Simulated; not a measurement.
Consider InSb.

```yaml
crystal:
  lattice:
    - [2.97546, 0.00000, 0.00000]
    - [0.00000, 3.03619, 0.00000]
    - [0.00000, 0.00000, 6.34021]
  atoms:
    - { symbol: In, position: [0.00000, 0.00000, 0.00000] }
    - { symbol: Sb, position: [0.00000, 0.00000, 0.50000] }
```

Space group Pmmm; a structure from a database of computed crystals, not necessarily the ambient phase; changed on purpose from its base cell (normal strain along x -0.0200, normal strain along z +0.0400); PAW files of the earlier set (soft_1).

The calculation used DFT PBEsol, scalar-relativistic, plane waves, PAW.

### What can the converged valence pseudo-density and electron localisation function tell about the bonding?

In–Sb (3.17 Å): ρ is about 0.2 e/Å³ halfway; the ELF is about 0.45 at the midpoint.
In–In (3.04 Å): the density is about 0.21 e/Å³ at the midpoint; the ELF is about 0.35 at the midpoint; no shared electron pair shows on this line.
Sb–Sb (3.04 Å): ρ at the midpoint is about 0.27 e/Å³; the ELF reaches about 0.55 near the midpoint.

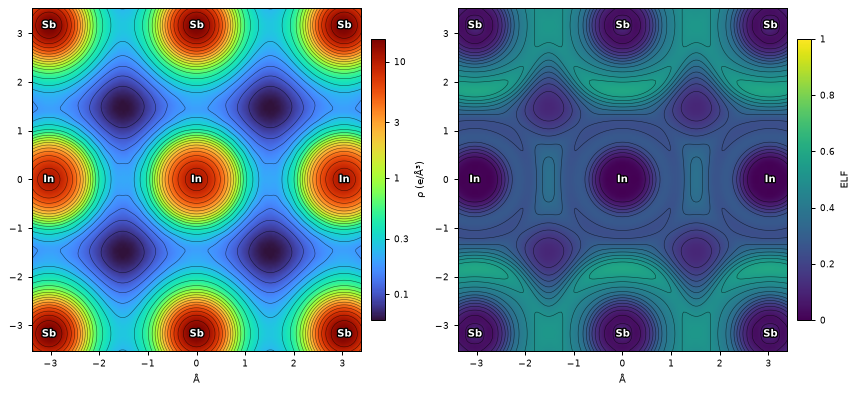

Computed valence pseudo-density and electron localisation function on the (100) plane of the conventional cell, in this order. 

Time and hardware: the PBEsol single point behind this (2 atoms in its input) took 24 s of wall time on one thread of AMD EPYC 7R43 (Zen 3), with a peak memory of 0.56 GiB. Launch command: `dft run input.yaml --threads 1 --pin off --max-ram 2048MiB --backend cpu --events-out ev --progress --plain --runs-dir out`. The host was shared with other jobs. The program was a development build.
